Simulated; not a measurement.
ZnCdTe₂

The calculation's input:

```
crystal:
  lattice:
    - [2.2356543481, 1.2907556397, 7.3567140714]
    - [-2.2356543481, 1.2907556397, 7.3567140714]
    - [0.0, -2.5815112793, 7.3567140714]
  atoms:
    - { symbol: Zn, position: [0.5004831012, 0.5004831012, 0.5004831012] }
    - { symbol: Cd, position: [0.9984406986, 0.9984406986, 0.9984406986] }
    - { symbol: Te, position: [0.8704252612, 0.8704252612, 0.8704252612] }
    - { symbol: Te, position: [0.380650939, 0.380650939, 0.380650939] }
kpoints:
  mp_grid: { grid: [6, 6, 6] }
  band_path:
    path:
      - [[0.0, 0.0, 0.0], [-0.5, -0.5, -0.5], [-0.5, -0.1871891092661, -0.8128108907339]]
      - [[-0.1871891092661, 0.1871891092661, -0.5], [3.05412566547e-17, -4.013773626671e-17, -0.5], [0.0, 0.0, 0.0], [2.284692203827e-17, 0.343594554633, -0.343594554633]]
      - [[-0.343594554633, -9.596479612018e-18, -0.656405445367], [-0.5, 5.539916311031e-17, -0.5], [0.0, 0.0, 0.0]]
    npoints: 10
hamiltonian:
  xc: pbe
scf:
  occupations: { method: fermi_dirac, width: 0.02 }
  n_extra_bands: 5
output:
  forces: true
  stress: true
  eigenvalues: true
  write_density: true
  write_potential: true
  elf: true
  volumetric_format: npy
```

Run with:

```sh
dft run input.yaml --threads 2 --pin off --max-ram 2211MiB --backend cpu --events-out ev --progress --plain --runs-dir out
```

Below, planes, directions and counts refer to the conventional cell (a = 4.47 Å, b = 4.47 Å, c = 22.07 Å, α = 90.00°, β = 90.00°, γ = 120.00°).

Space group R3m; a structure from a database of computed crystals, not necessarily the ambient phase; started from the database structure prototype, which need not be the ambient phase.

All numbers below come from DFT, PBE, plane waves, PAW.

Q: What can the converged valence pseudo-density and electron localisation function tell about the bonding?

A: Zn–Te (2.64 Å): the density is about 0.41 e/Å³ at the midpoint; the ELF is about 0.65 at the midpoint.
Cd–Te (2.83 Å): ρ at the midpoint is about 0.34 e/Å³; the ELF peaks at about 0.70 in the valence shell of Te, 1.2 Å from its nucleus, and is about 0.50 at the midpoint.

Q: Does the calculation give a band gap?

A: It is gapped, with a Kohn–Sham gap of 0.71 eV on the k-point mesh (the band edges may lie off the mesh, which would make the gap smaller).

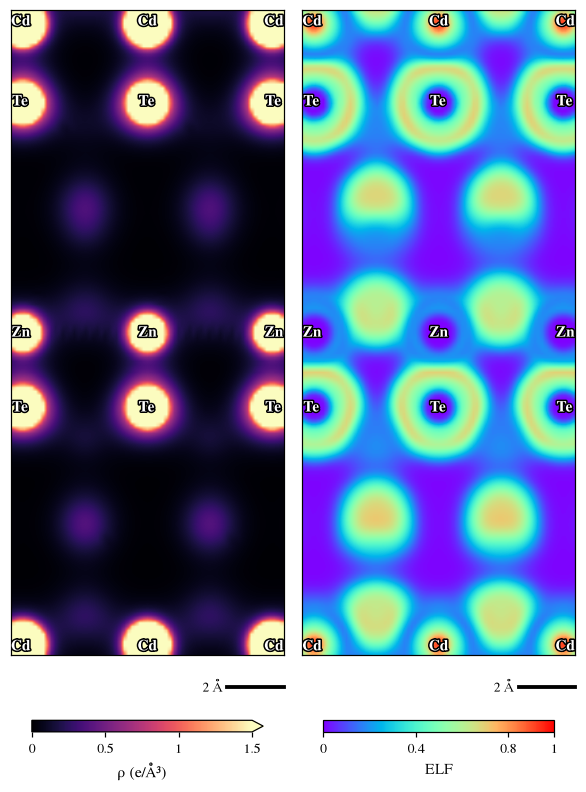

Computed valence pseudo-density and electron localisation function on the (100) plane of the conventional cell, in this order. 

In a PAW calculation such maps are meaningful between the atoms, not at the nuclei.

The PBE band structure behind this (4 atoms in its input) needed 19 s of wall time on 2 threads of Arm Neoverse V1, with a peak memory of 0.53 GiB. The host was shared, so the time is rough. The program was a development build.
